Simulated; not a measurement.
## W: a changed input and its effect

System: W (Im-3m, 1 atom in the cell).
Method of run 1: Kohn-Sham DFT of a periodic cell, PBEsol with D3(BJ), built-in PAW, no spin polarisation.

The structure derives from an entry of the Crystallography Open Database. Text and figures count atoms from 1; the logs count them from 0 in places.

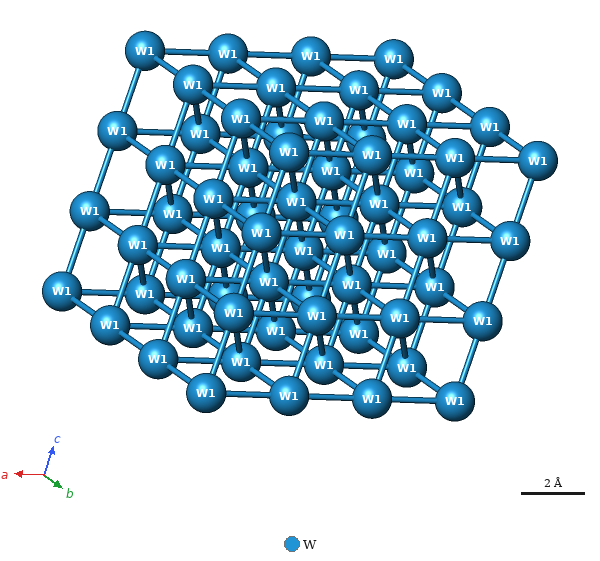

**Figure 1.** The structure as given in the input (ball-and-stick view of the cell of the calculation, repeated 3 × 3 × 3, seen at an oblique angle; atoms are numbered from 1 in the order of the input).

**Input file, run 1**
```yaml
crystal:
  lattice:
    - [-1.5928244114, 1.5928244114, 1.5928244114]
    - [1.5928244114, -1.5928244114, 1.5928244114]
    - [1.5928244114, 1.5928244114, -1.5928244114]
  atoms:
    - { symbol: W, position: [0.0, 0.0, 0.0] }
hamiltonian:
  xc: pbesol
  pseudopotentials: { kind: paw }
  dispersion: d3bj
kpoints:
  mp_grid: { grid: [12, 12, 12] }
scf:
  occupations: { method: fermi_dirac, width: 0.05 }
output:
  forces: true
  stress: true
  eigenvalues: true
  write_density: true
  write_potential: true
  elf: true
  volumetric_format: npy
```

Command:
```bash
dft run input.yaml --threads 2 --pin off --max-ram 5120MiB --backend cpu --events-out ev --progress --plain --runs-dir out
```

Hardware: 2 threads of Arm Neoverse V1, 24 GiB of memory available, shared host.

**Output, shortened to warnings, some set-up lines, iterations and results (run 1)**
```
Basis set: ecut = 420 eV, 321 PW (Γ), exchange–correlation on 40×40×40 points (8 copies of the dense FFT grid, shifted against one another)
Symmetry: 48 space group operations
k-points: 72 of 1728
Initial density: superposition of atomic densities (neutral atoms: chi_scale 0, normalization atom), corrected by the library's trained network
[...]
SCF iter   1: F=—  HF=-10257.283969 eV  |F-HF|=—  |Δ(HF+E_count)|=         —  Δρ=1.83e-3  dr2=1.09e-4  ethr=1.77e-3  ⟨swp⟩=5.0  Hψ=4211  notcnv=0
SCF iter   2: F=—  HF=-10257.283787 eV  |F-HF|=—  |Δ(HF+E_count)|=   1.82e-4  Δρ=9.61e-4  dr2=2.98e-5  ethr=7.81e-7  ⟨swp⟩=2.1  Hψ=1820  notcnv=0
SCF iter   3: F=—  HF=-10257.283815 eV  |F-HF|=—  |Δ(HF+E_count)|=   2.74e-5  Δρ=3.17e-4  dr2=3.27e-6  ethr=2.13e-7  ⟨swp⟩=3.0  Hψ=1301  notcnv=0
SCF iter   4: F=—  HF=-10257.283818 eV  |F-HF|=—  |Δ(HF+E_count)|=   3.74e-6  Δρ=4.88e-5  dr2=2.76e-7  ethr=2.34e-8  ⟨swp⟩=2.0  Hψ=1004  notcnv=0
SCF iter   5: F=-10257.283818 eV  HF=-10257.283818 eV  |F-HF|=1.80e-8  |Δ(HF+E_count)|=   1.21e-7  Δρ=1.37e-5  dr2=2.15e-8  ethr=1.97e-9  ⟨swp⟩=2.9  Hψ=1309  notcnv=0
SCF iter   6: F=-10257.283818 eV  HF=-10257.283818 eV  |F-HF|=1.47e-9  |Δ(HF+E_count)|=   9.35e-9  Δρ=3.92e-6  dr2=1.74e-9  ethr=1.53e-10  ⟨swp⟩=5.2  Hψ=4107  notcnv=0
SCF 1 converged in 6 iterations: F = -10257.283818 eV  dr2 = 1.74e-9
SCF converged after 6 iterations
Free energy (F): -10257.283818 eV
Harris-Foulkes:  -10257.283818 eV  (|F-HF|=1.47e-9)
Internal energy: -10257.279133 eV  (E = F + TS)
E sigma→0 (E₀):  -10257.281476 eV
Entropy (-TS):   -0.004685 eV (-4.685 meV/atom)
Fermi energy:    21.855606 eV
--- Per-component energies (eV) ---
  E_band       = -90.366465
  E_kinetic    = 449.197307
  E_local      = -614.572482  (includes V_loc(G=0)·N_el)
  E_nonlocal   = 2.836589
  E_hartree    = 218.681730
  E_xc         = -264.891759
  E_vxc        = -238.202905  (∫ρ·V_xc dr)
  E_paw        = -8435.930606  (= ΣΔE_a)
  E_vpaw       = -126.989520  (= ΣTr[D̂ρ^β])
  E_aug_tail   = -0.000067  (compensation charges beyond the density's cutoff)
  E_ewald      = -1612.092259
  E_disp       = -0.729378  (pairwise vdW)
  E_core_change = 0.221792  (= ΣΔE_core)
  E_smearing   = -0.004685  (= −TS)
  E_closure    = 0.000000  (closes the sum)
  Σ components = -10257.283818   (vs F -10257.283818, Δ=0.00e0)
--- Forces (eV/Å), atoms counted from 1 ---
  atom   1  W      0.00000000    -0.00000000     0.00000000
  max |Σ_I F_I| component: 2.57e-32 eV/Å
--- Stress (GPa, compression-positive) ---
      -16.099468      -0.000000      -0.000000
       -0.000000     -16.099468       0.000000
       -0.000000      -0.000000     -16.099468
  P = ⅓ Tr σ = -16.0995 GPa (-160.995 kbar)
```

For run 2 the input was changed thus:
```diff
-  xc: pbesol
+  xc: revpbe
-  write_density: true
-  write_potential: true
-  elf: true
-  volumetric_format: npy
```

How does run 2 compare with run 1?

The total energies belong to different methods, so their difference says nothing on which is more stable or more accurate. The pressure goes from −16.10 to −10.19 GPa. The functional changes from PBEsol to revPBE. Along LDA, PBEsol, PBE and RPBE the binding weakens and the preferred volume grows, so the same cell is under more pressure with the later ones. The number of SCF iterations is the same.

**Output, shortened to warnings, some set-up lines, iterations and results (run 2)**
```
Basis set: ecut = 420 eV, 321 PW (Γ), exchange–correlation on 40×40×40 points (8 copies of the dense FFT grid, shifted against one another)
Symmetry: 48 space group operations
k-points: 72 of 1728
Initial density: superposition of atomic densities (neutral atoms: chi_scale 0, normalization atom), corrected by the library's trained network
[...]
SCF iter   1: F=—  HF=-10395.113532 eV  |F-HF|=—  |Δ(HF+E_count)|=         —  Δρ=2.17e-3  dr2=2.22e-4  ethr=1.77e-3  ⟨swp⟩=5.0  Hψ=4204  notcnv=0
SCF iter   2: F=—  HF=-10395.113332 eV  |F-HF|=—  |Δ(HF+E_count)|=   2.00e-4  Δρ=1.15e-3  dr2=6.25e-5  ethr=1.58e-6  ⟨swp⟩=2.6  Hψ=1736  notcnv=0
SCF iter   3: F=—  HF=-10395.113355 eV  |F-HF|=—  |Δ(HF+E_count)|=   2.29e-5  Δρ=2.72e-4  dr2=9.57e-6  ethr=4.47e-7  ⟨swp⟩=2.1  Hψ=1217  notcnv=0
SCF iter   4: F=—  HF=-10395.113351 eV  |F-HF|=—  |Δ(HF+E_count)|=   3.30e-6  Δρ=1.47e-4  dr2=2.63e-6  ethr=6.84e-8  ⟨swp⟩=2.0  Hψ=1151  notcnv=0
SCF iter   5: F=-10395.113350 eV  HF=-10395.113350 eV  |F-HF|=5.02e-8  |Δ(HF+E_count)|=   1.24e-6  Δρ=2.57e-5  dr2=7.29e-8  ethr=1.88e-8  ⟨swp⟩=2.0  Hψ=1225  notcnv=0
SCF iter   6: F=-10395.113350 eV  HF=-10395.113350 eV  |F-HF|=5.54e-9  |Δ(HF+E_count)|=   2.20e-8  Δρ=7.70e-6  dr2=7.06e-9  ethr=5.21e-10  ⟨swp⟩=2.1  Hψ=2849  notcnv=0
SCF 1 converged in 6 iterations: F = -10395.113350 eV  dr2 = 7.06e-9
SCF converged after 6 iterations
Free energy (F): -10395.113350 eV
Harris-Foulkes:  -10395.113350 eV  (|F-HF|=5.54e-9)
Internal energy: -10395.109013 eV  (E = F + TS)
E sigma→0 (E₀):  -10395.111182 eV
Entropy (-TS):   -0.004337 eV (-4.337 meV/atom)
Fermi energy:    22.082850 eV
--- Per-component energies (eV) ---
  E_band       = -87.475033
  E_kinetic    = 449.459444
  E_local      = -611.396494  (includes V_loc(G=0)·N_el)
  E_nonlocal   = -0.390912
  E_hartree    = 218.821789
  E_xc         = -267.056255
  E_vxc        = -238.534247  (∫ρ·V_xc dr)
  E_paw        = -8571.216359  (= ΣΔE_a)
  E_vpaw       = -124.253980  (= ΣTr[D̂ρ^β])
  E_aug_tail   = -0.000064  (compensation charges beyond the density's cutoff)
  E_ewald      = -1612.092259
  E_disp       = -1.225400  (pairwise vdW)
  E_core_change = -0.012503  (= ΣΔE_core)
  E_smearing   = -0.004337  (= −TS)
  E_closure    = -0.000000  (closes the sum)
  Σ components = -10395.113350   (vs F -10395.113350, Δ=0.00e0)
--- Forces (eV/Å), atoms counted from 1 ---
  atom   1  W     -0.00000000     0.00000000    -0.00000000
  max |Σ_I F_I| component: 1.56e-31 eV/Å
--- Stress (GPa, compression-positive) ---
      -10.187947       0.000000      -0.000000
       -0.000000     -10.187947       0.000000
       -0.000000       0.000000     -10.187947
  P = ⅓ Tr σ = -10.1879 GPa (-101.879 kbar)
```

**The two runs side by side**

| quantity | run 1 | run 2 |
| --- | --- | --- |
| outcome | converged | converged |
| free energy per atom (eV) | −10257.2838 | −10395.1134 |
| energy per atom, smearing taken to zero (eV) | −10257.2815 | −10395.1112 |
| gap on the mesh (eV) | 0.00 | 0.00 |
| pressure (GPa) | −16.10 | −10.19 |
| largest force (eV/Å) | 0.000 | 0.000 |
| SCF iterations | 6 | 6 |
| irreducible k-points | 72 | 72 |
| plane waves at Γ | 321 | 321 |
| wall time (shared host) | 0.82 s | 0.65 s |

For both runs: Spin–orbit coupling is left out, which matters for W. For run 1: The cell is under a tension of 16.1 GPa at this level, so it is not at its volume of zero pressure. For run 2: Points of doubt noted for this run: forces on files of another functional. The cell is under a tension of 10.2 GPa at this level, so it is not at its volume of zero pressure.
